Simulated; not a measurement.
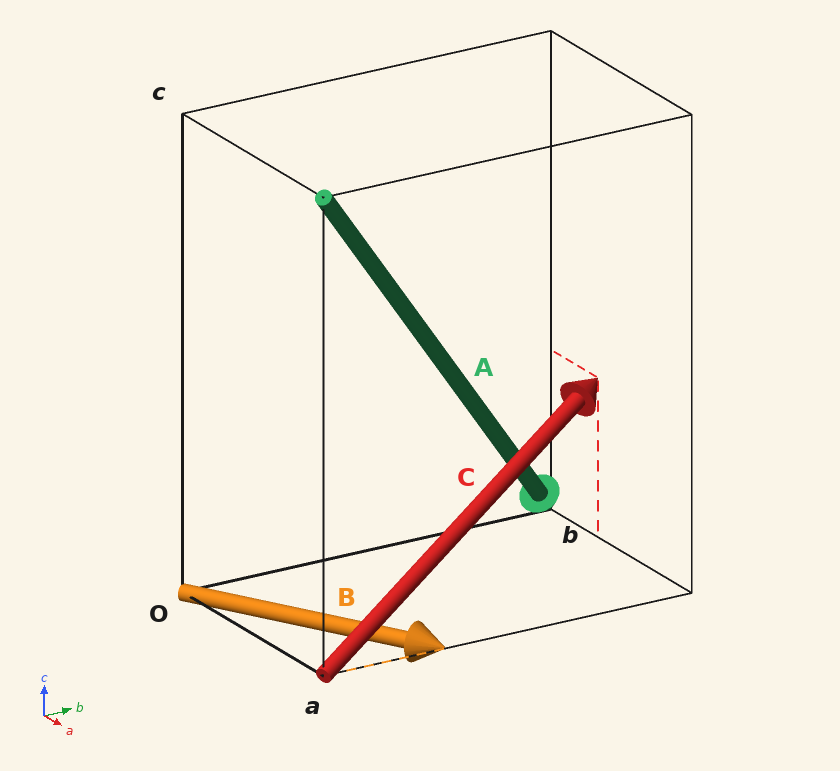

Each arrow starts at a corner of the unit cell and ends on its surface; where a tip isn't a corner, dashed lines run from it parallel to the axes. Crystal: H, the input geometry of an electronic-structure calculation (not necessarily at equilibrium). All values are computed from the atomic coordinates in the standard setting (tolerance 0.002 Å).

a = 3.546 Å, b = 5.702 Å, c = 6.776 Å, α = 90.00°, β = 90.00°, γ = 90.00°.

**Give [uvw] of each arrow.**

Arrow A runs from (1, 0, 1) to (0, 1, 0), so [−1 1 −1]; Arrow B runs from (0, 0, 0) to (1, 1/3, 0), so [3 1 0]; Arrow C runs from (1, 0, 0) to (1/3, 1, 1/3), so [−2 3 1].

**How long is the vector ua + vb + wc in each case, and what angles do the directions make?**

A 9.539 Å; B 12.070 Å; C 19.720 Å. A–B: 92.6°. A–C: 65.9°. B–C: 84.7°.

The PBE single point behind this (4 atoms in its input) needed 0.76 s (wall time) on one thread of Intel Xeon 6975P-C (Granite Rapids), with a peak memory of 0.34 GiB. The host was shared with other jobs. The program was a development build.
